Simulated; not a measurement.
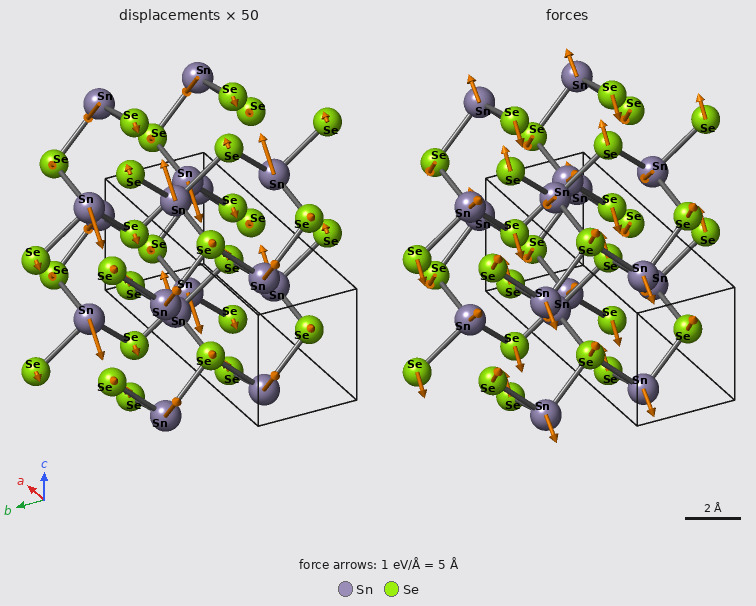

Left: solid SnSe (built on the database structure type) at its r2SCAN-relaxed geometry, with orange arrows for the displacements applied to it (without the part that the change of the cell carries along). Right: the displaced structure with the computed forces. The picture is a ball-and-stick view of the cell of the calculation, repeated 1 × 2 × 2 with one cell outlined, seen from a free direction.

All numbers below come from DFT, PBE, plane waves, PAW. Set-up: plane-wave cutoff 420 eV; k-point mesh 2 × 6 × 6; occupations fermi dirac; smearing width 0.02 eV; no spin polarisation.

> How do the forces relate to the distortion?

The cell is strained by +1.3 % along c and −1.0 % across it (volume −0.7 %). The atoms and the free axis were relaxed with r2SCAN under that strain, and this is a single point on that geometry. Near-neighbour distances before and after: Se–Sn 2.771 → 2.760 Å, Se–Sn 2.756 → 2.761 Å. The space group stays Pnma (No. 62). It costs 2.3 meV per atom. Pressure: 1.1 GPa before, 1.4 GPa after. The principal stresses (compression positive) are 1.8 GPa along b, 1.5 GPa along a, 1.0 GPa along c. The largest forces, 0.23 eV/Å, act on 4 Sn atoms of the calculation's cell. The forces have little in common with the displacements (cosine 0.12).

Limits of the set-up: without a dispersion correction the spacing of layers or molecules that only dispersion holds together is unreliable.

Run times: of two timed runs behind this (PBE single point; inputs of 8 atoms), the shorter needed 11 s of wall time and the longer 12 s, on 2 threads of AMD EPYC 7R13 (Zen 3). Launch command: `dft run input.yaml --threads 2 --pin off --max-ram 29491MiB --backend cpu --events-out ev --progress --plain --runs-dir out`. The hosts were shared with other jobs. The program was a development build.
